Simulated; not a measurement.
A series of calculations on Si2W3

**1. Relaxation**

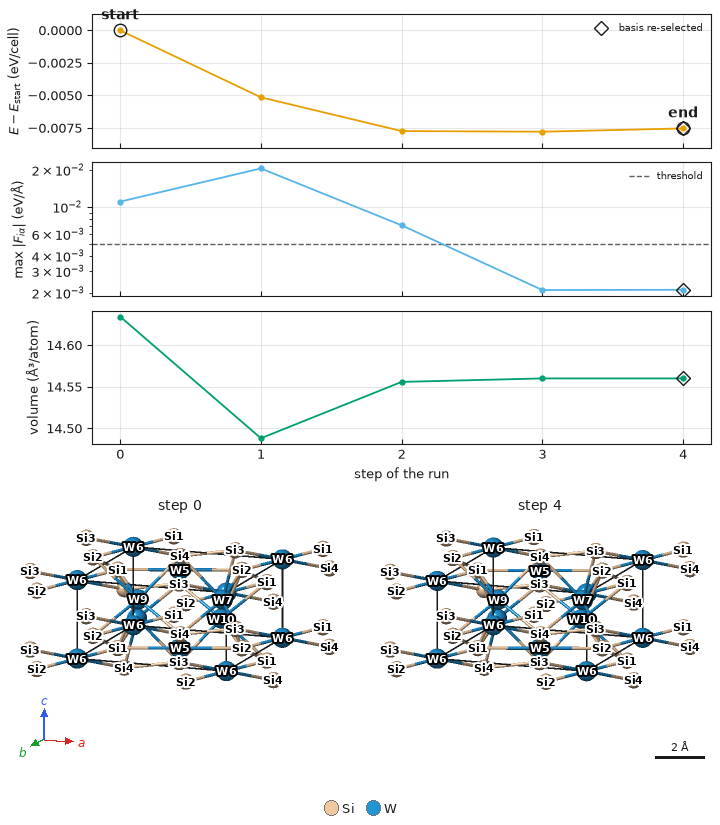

First and last geometry of a relaxation of crystalline Si$_{2}$W$_{3}$ (set up in P4/mbm), with the history of the run. A ball-and-stick model of the cell of the calculation, seen from a free direction.

These are results of an electronic-structure code, DFT PBE, scalar-relativistic, plane waves, PAW, not measurements. Set-up: plane-wave cutoff 420 eV; k-point mesh 6 × 6 × 10; occupations gaussian; smearing width 0.1 eV; no spin polarisation; cell and atoms relaxed; force threshold 0.005 eV/Å; at most 80 steps.

Q: Did the run converge, and what did it change?

A: It converged. The atoms keep their places relative to the cell (all moves are under 0.005 Å). Cell: a = b 6.616 → 6.630 Å (+0.2 %), c 3.344 → 3.312 Å (−0.9 %). Volume −0.5 %. Some distances before and after: Si–Si 2.507 → 2.517 Å, Si–W 2.570 → 2.562 Å, Si–W 2.553 → 2.546 Å, Si–W 2.579 → 2.583 Å. The space group stays P4/mbm (No. 127). Over 3 accepted moves (4 points after the start) the energy falls by 7.5 meV per cell of the calculation. The largest force component goes from 0.011 to 0.0021 eV/Å. Pressure: −1.21 GPa at the start and 0.00 GPa at the end. The SCF was repeated once at an unchanged geometry on a basis and grid sized afresh for the cell, which shifted the energy by 0.3 meV per cell of the calculation at most. The run took 3 min on 2 threads of Intel(R) Xeon(R) Processor @ 2.50GHz (Skylake/Cascade Lake), with other jobs on the host, peak memory 0.73 GiB.

**2. Scan**

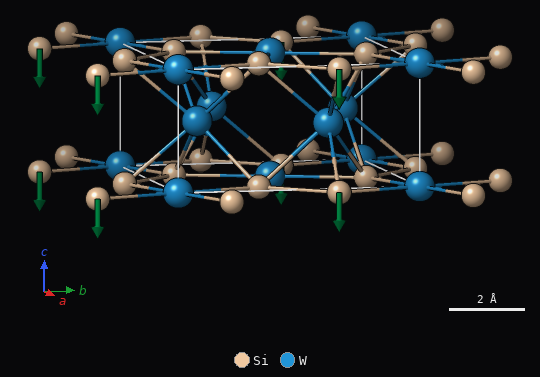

A scan of solid Si2W3 (P4/mbm): Si1 (one in each cell of 10 atoms) is moved towards the nearest copy of atom 1 (Si) at 3.312 Å, all else fixed. The picture shows the reference cell. The green arrows give the direction of positive displacement. A ball-and-stick model of the cell of the calculation, seen slightly off an axis.

Computed with DFT PBE, scalar-relativistic, plane waves, PAW. Set-up: plane-wave cutoff 420 eV; k-point mesh 6 × 6 × 12; occupations gaussian; smearing width 0.15 eV; no spin polarisation. Energies (free energies at the smearing named) are counted from the relaxed crystal.

```
CELL_PARAMETERS angstrom
6.63003 0.00000 0.00000
0.00000 6.63003 0.00000
0.00000 0.00000 3.31232
ATOMIC_POSITIONS crystal
Si 0.13423 0.63423 0.00000
Si 0.86577 0.36577 0.00000
Si 0.63423 0.86577 0.00000
Si 0.36577 0.13423 0.00000
W 0.50000 0.50000 0.00000
W 0.00000 0.00000 0.00000
W 0.65951 0.15951 0.50000
W 0.34049 0.84049 0.50000
W 0.15951 0.34049 0.50000
W 0.84049 0.65951 0.50000
```

Q: Give the energy at each point (the displacement: −0.30, −0.18, 0.00, 0.12, 0.24 Å).

A:
```csv
displacement (Å),ΔE (meV/cell)
−0.30,561
−0.18,202
0.00,0
0.12,90
0.24,359
```

Of the computed points the lowest is at the displacement 0.00 Å, 0 meV/cell. The end points stand at 561 meV/cell (−0.30 Å) and 359 meV/cell (0.24 Å). A fit over the points gives a curvature at zero of about 12 eV/Å². At the highest point the shortest interatomic distance is 2.36 Å, against 2.52 Å in the reference. The distortion takes the space group from P4/mbm to Cm.

**3. Scan**

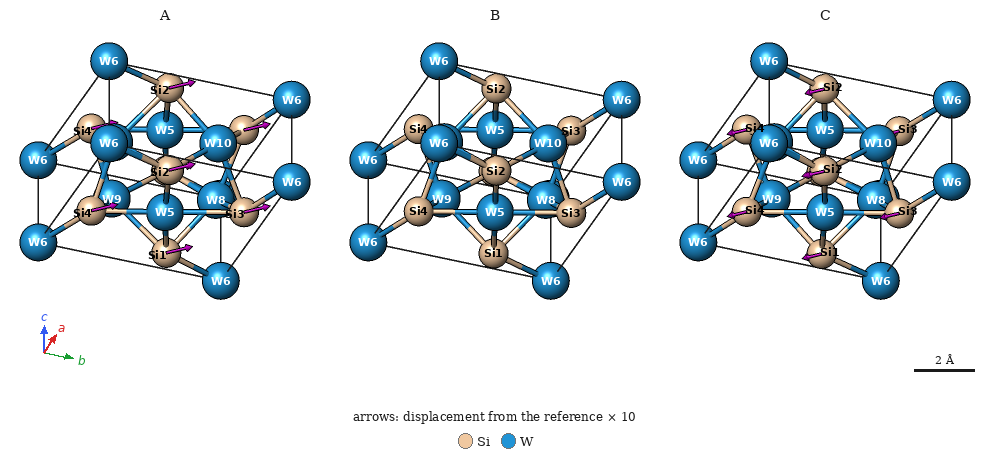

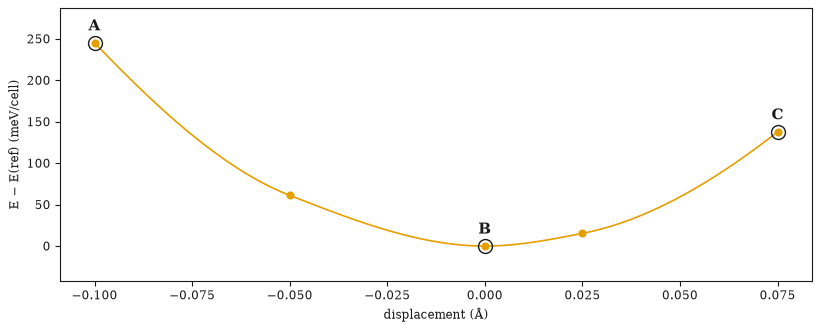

A crystal of Si2W3 (P4/mbm): the whole Si sublattice is shifted rigidly, towards the nearest copy of atom 2 (Si) at 2.517 Å, all else fixed. The lettered frames are marked on the plot. Style: ball-and-stick. Shown: the cell of the calculation, from a free direction. Purple arrows: displacements from the reference.

These are results of an electronic-structure code, DFT PBE, scalar-relativistic, plane waves, PAW, not measurements. Settings: plane-wave cutoff 420 eV; k-point mesh 6 × 6 × 12; occupations gaussian; smearing width 0.15 eV; no spin polarisation. Energies (free energies at the smearing named) are counted from the relaxed crystal.

Q: What does the scan show?

A: Of the computed points the lowest is at the displacement 0.00 Å, 0.0 meV/cell. A fit over the points gives a curvature at zero of about 49 eV/Å² per cell. At the highest point the shortest interatomic distance is 2.47 Å, against 2.52 Å in the reference. The distortion takes the space group from P4/mbm to Amm2.
